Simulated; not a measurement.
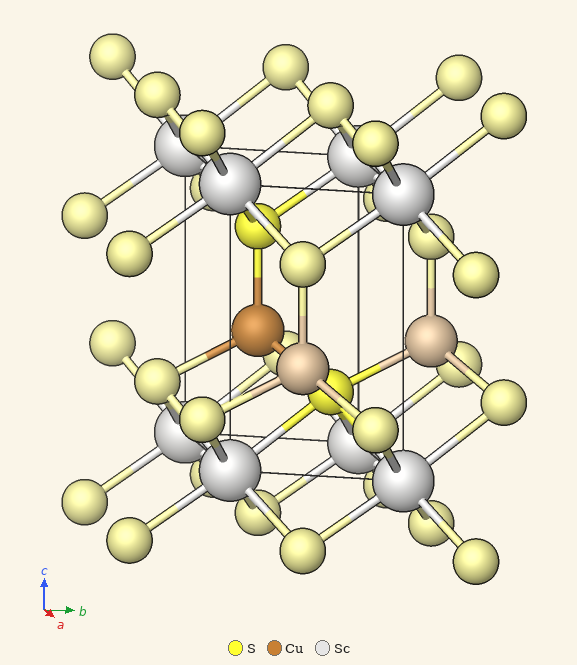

An orthographic ball-and-stick view of the structure, slightly off an axis. The parallelepiped is the simulation cell. Periodic images bonded to atoms of the box are shown as well, in fainter colours.

```xyz
4
Lattice="1.8942 3.2809 0.0000 -1.8942 3.2809 0.0000 0.0000 0.0000 6.1881" Properties=species:S:1:pos:R:3 pbc="T T T"
S    -0.0002    2.1874    4.8020
S     0.0002    4.3744    1.5730
Cu   -0.0002    2.1874    2.5532
Sc    0.0000    0.0000    0.0000
```

Setup: DFT, PAW plane waves, r2SCAN; a basis cut at 500 eV, Brillouin-zone sampling on an 8×8×4 mesh, Fermi-Dirac smearing of 0.1 eV, no spin polarisation.

Q: Give the Bader charge of each element.

A: Sc +1.86 e; Cu +0.57 e; S -1.23 to -1.20 e.

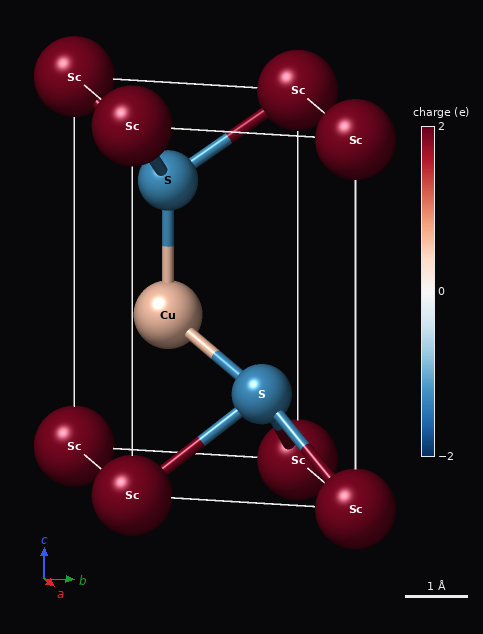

The atoms coloured by those charges.

Provenance: a structure as deposited in the Crystallography Open Database, scaled to 104.5 % of the listed volume; not relaxed. It was run through an electronic-structure code as a DFT input.

At this level of theory the cell isn't at rest (stretched, at -5 GPa), so its distances can differ from those at equilibrium, the more so the softer the solid.

Time and hardware: the run behind this (4 atoms in its input) took 64 s (wall time) on one thread (processor not recorded). The program was a development build.
